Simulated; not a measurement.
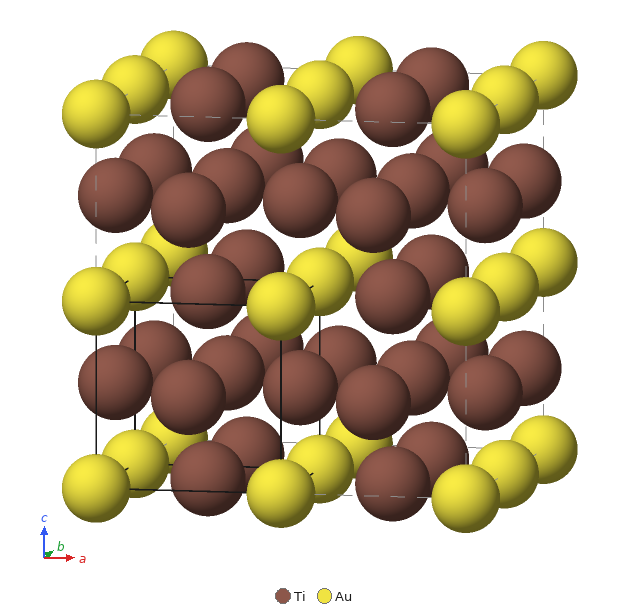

Figure: spheres-only view slightly off an axis. Solid lines give the conventional unit cell, repeated here 2×2×2 times.

Ti$_{3}$Au, space group Pm-3m (No. 221), a = 4.17 Å, b = 4.17 Å, c = 4.17 Å, α = 90.00°, β = 90.00°, γ = 90.00°.

Run with an electronic-structure code, DFT PBEsol, scalar-relativistic, plane waves, PAW and these settings: an energy cutoff of 420 eV, Brillouin-zone sampling on a 10×10×10 mesh, Gaussian smearing of 0.1 eV, no spin polarisation.

Question: Is the electronic structure metallic or gapped?

Answer: No gap: in this calculation bands cross the Fermi level.

Question: Which way would the volume go on relaxing?

Answer: The computed pressure is -12.6 GPa (stretched: it would shrink).

The structure was taken from a structure as deposited in the Crystallography Open Database. The cell was then strained or its atoms displaced on purpose. The program was used for an electronic-structure calculation on it.

At this level of theory the cell isn't at rest (stretched, at -13 GPa), so its distances can differ from those at equilibrium, the more so the softer the solid.

The PBEsol single point behind this (4 atoms in its input) took 8.6 s of wall time on one thread (processor not recorded). The program was a development build.
